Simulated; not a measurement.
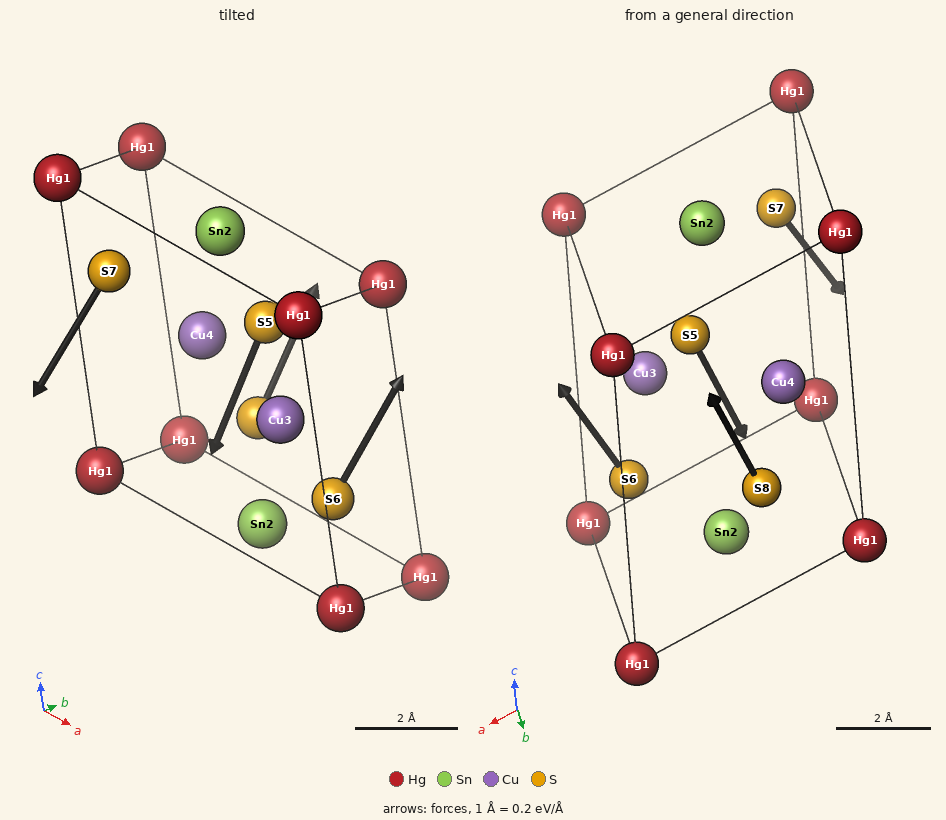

The crystal in a spheres-only representation, seen slightly off an axis and from a general direction. The parallelepiped is the cell (the run's own, in a reduced setting). The arrows are the computed forces on the atoms.

System: Cu2SnHgS4. Run with an electronic-structure code, DFT, PAW plane waves, r2SCAN and these settings: a 500 eV plane-wave basis, k-points about 0.32 Å⁻¹ apart, Fermi-Dirac smearing of 0.069 eV, collinear spins.

> Judging by the arrows, is the geometry relaxed?

No. The atoms still feel forces of up to about 0.51 eV/Å, far above a usual threshold of 0.01 to 0.03 eV/Å.

> Which atom is pushed hardest?

All S atoms, about 0.51 eV/Å.

Note that this is a structure as deposited in the Crystallography Open Database, scaled to 100.6 % of the listed volume, and that it hasn't been relaxed. It was run through an electronic-structure code as a DFT input.

Cost: the run behind this (8 atoms in its input) took 6.1 min on one thread (processor not recorded). The program was a development build.
